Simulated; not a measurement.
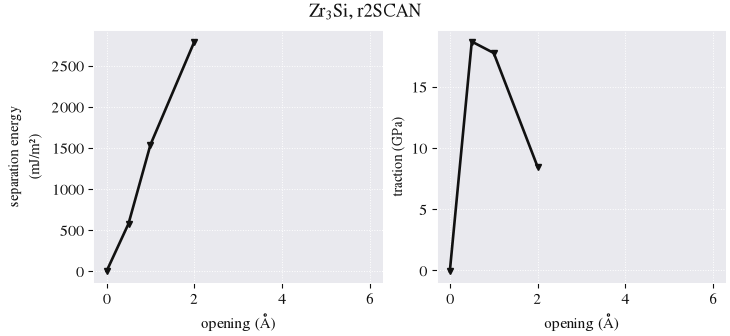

Plotted: separation energy and traction against opening for Zr₃Si, space group P6_3/mmc (No. 194).

The given structure:
```yaml
crystal:
  lattice:
    - [3.04917, -5.28131, 0.00000]
    - [0.00000, 0.00000, -4.94702]
    - [9.14750, 5.28131, 0.00000]
  atoms:
    - { symbol: Zr, position: [0.00000, 0.25000, 0.67262] }
    - { symbol: Zr, position: [0.50000, 0.25000, 0.17262] }
    - { symbol: Zr, position: [0.24108, 0.25000, 0.91369] }
    - { symbol: Zr, position: [0.74108, 0.25000, 0.41369] }
    - { symbol: Zr, position: [0.75892, 0.25000, 0.91369] }
    - { symbol: Zr, position: [0.25892, 0.25000, 0.41369] }
    - { symbol: Zr, position: [0.50000, 0.75000, 0.82738] }
    - { symbol: Zr, position: [0.00000, 0.75000, 0.32738] }
    - { symbol: Zr, position: [0.25892, 0.75000, 0.58631] }
    - { symbol: Zr, position: [0.75892, 0.75000, 0.08631] }
    - { symbol: Zr, position: [0.74108, 0.75000, 0.58631] }
    - { symbol: Zr, position: [0.24108, 0.75000, 0.08631] }
    - { symbol: Si, position: [0.00000, 0.75000, 0.83333] }
    - { symbol: Si, position: [0.50000, 0.75000, 0.33333] }
    - { symbol: Si, position: [0.50000, 0.25000, 0.66667] }
    - { symbol: Si, position: [0.00000, 0.25000, 0.16667] }
```

Method: rigid opening of a crystal across a plane by lengthening cell vector c along the normal, one cut a cell, unrelaxed, by plane-wave density functional theory with PAW datasets, free energies less that of the undisturbed cell; scalar-relativistic. Level: r2SCAN, no spin polarisation.

wave cutoff 500 eV; k mesh 7×8×4; occupations Gaussian; smearing width 0.15 eV; k shift (0, 0, 0) (mesh steps); start relaxed; height of the cut 0 (fraction of cell vector c).

The points at opening 3.0 Å and 6.0 Å are left out of the plot. What values does the calculation give there?

| opening (Å) | separation energy (mJ/m²) | traction (GPa) |
| --- | --- | --- |
| 3.0 | 3401.5 | 4.16 |
| 6.0 | 3838.5 | 0.18 |

Time and hardware: 6 of the runs behind this (r2SCAN single point; inputs of 16 atoms) took 81 s to 3.6 min of wall time each (median 2.2 min), on 2 threads of virtual AMD Turin (Zen 5). Launch command: `dft run input.yaml --threads 2 --pin off --max-ram 5120MiB --backend cpu --events-out ev --progress --plain --runs-dir out`. The hosts were shared, and the program was a development build.
